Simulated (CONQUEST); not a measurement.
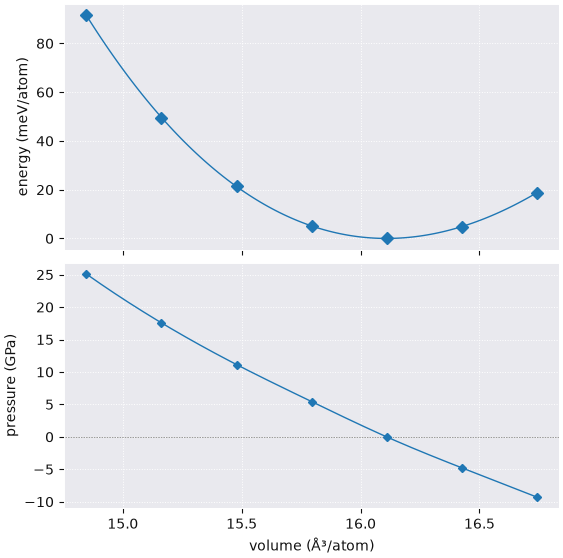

The figure shows the energy and pressure against volume for TaRu, space group P4/mmm (No. 123).

Cell as given: a = 3.053 Å, b = 3.053 Å, c = 3.389 Å, α = 90.00°, β = 90.00°, γ = 90.00°; 2 atoms.

Calculation (CONQUEST 1.3): DFT in numerical atomic orbitals with pseudopotentials, no spin polarisation; energies at scaled volumes of the given cell, shape and fractions fixed, counted from the fit's minimum, third-order Birch-Murnaghan fit. Level: PBE.

- k mesh: 7×7×7
- occupations: Fermi–Dirac
- smearing width: 0.05 eV
- potentials: PseudoDojo NC PBE
- program settings: basis DZP, grid points 32,32,32

**Give the fitted equation-of-state parameters.**

A third-order Birch–Murnaghan fit gives V0 = 16.11 Å³/atom, B0 = 258 GPa and B′ = 4.1.

**How does the pressure vary with volume?**

It falls from 25.10 GPa at volume 14.85 Å³/atom to −9.30 GPa at 16.74 Å³/atom, and changes sign near 16.11 Å³/atom.

Limits of the calculation: the atomic fractions, and in a volume scan the shape, are frozen while scaling, which makes layered, chain and framework solids too stiff.

Timing: the PBE equation of state behind this took 6.7 min of wall time on one thread of AMD EPYC 9R45 (Zen 5). The host was shared with other jobs.
